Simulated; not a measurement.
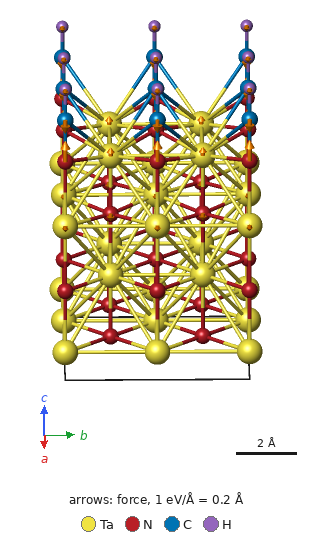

Starting geometry of a slab of composition Ta4HCN4 (cut from the Fm-3m phase) with the computed forces as orange arrows. The picture is a ball-and-stick view of the 2 × 2 repeat of the cell, outlined in the plane, without the vacuum, seen from a free direction.

Case: CH put at a top N site. The slab is the (1 0 0) face of TaN with CH on it. 4 atoms are held fixed.

Theory: DFT r2SCAN, scalar-relativistic, plane waves, PAW.

Input file:
```yaml
crystal:
  lattice:
    - [3.1088180366, 0.0, 0.0]
    - [0.0, 3.1088180366, 0.0]
    - [0.0, 0.0, 26.6947989454]
  atoms:
    - { symbol: Ta, position: [0.0, 0.0, 0.3184140857] }
    - { symbol: "N", position: [0.5, 0.5, 0.3184140857] }
    - { symbol: Ta, position: [0.5, 0.5, 0.4007621985] }
    - { symbol: "N", position: [0.0, 0.0, 0.4007621985] }
    - { symbol: Ta, position: [0.0, 0.0, 0.4876399104] }
    - { symbol: "N", position: [0.5, 0.5, 0.4829871021] }
    - { symbol: Ta, position: [0.5, 0.5, 0.5610898746] }
    - { symbol: "N", position: [0.0, 0.0, 0.5746814173] }
    - { symbol: C, position: [0.0, 0.0, 0.6301229287] }
    - { symbol: H, position: [0.0, 0.0, 0.6713294574] }
basis:
  ecutwfc: 500
kpoints:
  mp_grid: { grid: [9, 9, 1] }
hamiltonian:
  xc: r2scan
scf:
  occupations: { method: gaussian, width: 0.1 }
output:
  forces: true
  eigenvalues: true
  write_density: true
  write_potential: true
  elf: true
  volumetric_format: npy
relax:
  adjacent_minimum: "off"
  f_tol: 0.03
  max_steps: 70
  constraints: [{ sites: [0, 1, 2, 3] }]
efield:
  axis: 3
  dipole_correction: true
  ramp_width: 0.04
```

Run as
```bash
dft run input.yaml --threads 2 --pin off --max-ram 5120MiB --backend cpu --events-out ev --progress --plain --runs-dir out
```

What follows when this structure is relaxed?

Answer. It isn't relaxed: the largest force vector, on N8, is 3.77 eV/Å. The final displacements have little in common with the starting forces (cosine between the two patterns 0.17). After 9 geometry steps the energy has fallen by 1.329 eV per cell of the calculation. The largest force component goes from 3.8 to 0.011 eV/Å. The largest move is that of N8, 1.03 Å along the normal (+c). Largest moves by element: N 1.03 Å, C 0.78 Å, H 0.74 Å, Ta 0.02 Å. The cell doesn't change. Among the contacts that change: Ta5–N8 2.324 → 3.339 Å, Ta7–C9 2.869 → 3.402 Å, Ta7–N8 2.228 → 2.590 Å, N8–C9 1.480 → 1.227 Å. Bonds break, among them: Ta5–N8 (2.32 → 3.34 Å). Bond angles that change, for instance: Ta7–N8–Ta7 161.3° → 116.2°, Ta7–N8–C9 99.4° → 121.9°, Ta7–N8–Ta7 88.5° → 73.8°.

Limits of the set-up: the cell has an odd number of electrons but was run without spin polarisation; the periodic images lie only 3.1 Å apart, so the values are limited by the cell's size.

Run time: the r2SCAN relaxation behind this (10 atoms in its input) took 97 s of wall time on 2 threads of AMD EPYC 9R45 (Zen 5), with a peak memory of 1.1 GiB. The host was shared, so the time is rough. The program was a development build.
